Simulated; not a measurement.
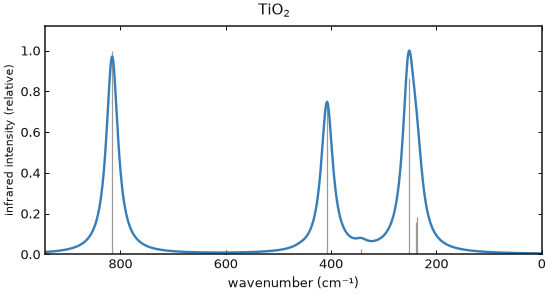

Computed with an electronic-structure code: perturbation theory at the zone centre of a relaxed insulator, optical modes (intensities summed over a level), dielectric tensors and Born charges, a negative frequency is imaginary, spin-unpolarised plane waves. Level: PBEsol.

periodic directions 3; potentials PAW; wave cutoff 420 eV; k mesh 6×6×6.

Starting cell:
```xyz
12
Lattice="-4.3322 4.3322 1.8808 4.3322 -4.3322 1.8808 4.3322 4.3322 -1.8808" Properties=species:S:1:pos:R:3 pbc="T T T"
Ti    0.0395    2.5314    0.0000
Ti    6.1331    0.0395    0.0000
Ti   -1.8009    4.2927    1.8808
Ti    4.2927    1.8009    1.8808
O     1.3095    4.3180    0.0000
O     2.9525   -2.9289    1.8808
O     4.3464    1.3095    0.0000
O     1.4033    1.3797    0.0000
O     2.9289    2.9525    1.8808
O    -0.0142    3.0227    1.8808
O     1.3797    7.2611    0.0000
O     3.0227    0.0142    1.8808
```

Figure. Infrared spectrum of the zone-centre phonons for TiO₂, space group I4/m (No. 87). Lines are broadened by Lorentzians of 27 cm⁻¹ full width; the spectrum is scaled to its strongest line. These are zero-field (TO) frequencies; inactive modes don't show.

The strongest infrared line is at 815.6 cm⁻¹, followed by 252.8 (86 % of it), 407.7 (76 % of it) and 236.0 (19 % of it).

Keep in mind: empty bands loosely converged; response not fully shown to be converged on the k mesh; reference bands not vouched for.

Time and hardware: the PBEsol phonon run behind this took 2 min on one NVIDIA H100 GPU, with 2 threads of AMD EPYC 7R13 (Zen 3). The host was shared, and the program was a development build.
